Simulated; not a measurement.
```
CELL_PARAMETERS angstrom
3.81100 0.00000 0.00000
-1.90550 3.30042 0.00000
0.00000 0.00000 6.13600
ATOMIC_POSITIONS crystal
Sn 0.00000 0.00000 0.00000
Se 0.33333 0.66667 0.24900
Se 0.66667 0.33333 0.75100
```

Space group P-3m1.

The calculation used DFT PBE, plane waves, PAW.

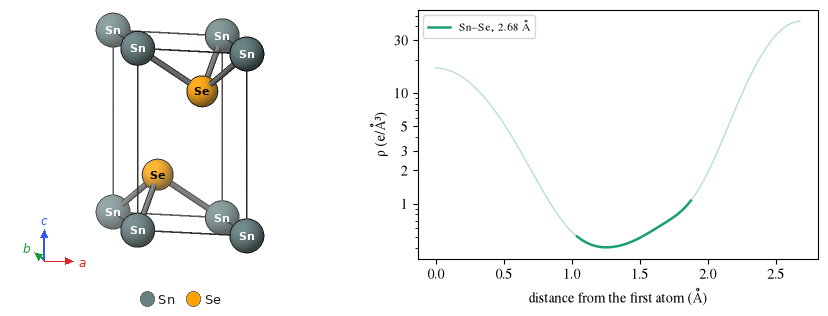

SnSe2. Valence electron density along straight lines between neighbouring atoms. Thin, pale parts lie inside the atomic spheres. The structure is drawn too.

In a PAW calculation such maps are meaningful between the atoms, not at the nuclei.

What can be read from the curves?

Answer. Sn–Se (2.68 Å): the density is about 0.41 e/Å³ at the midpoint.

Cost: the run behind this (3 atoms in its input) took 21 s on one thread of Arm Neoverse V1. The host was shared with other jobs. The program was a development build.
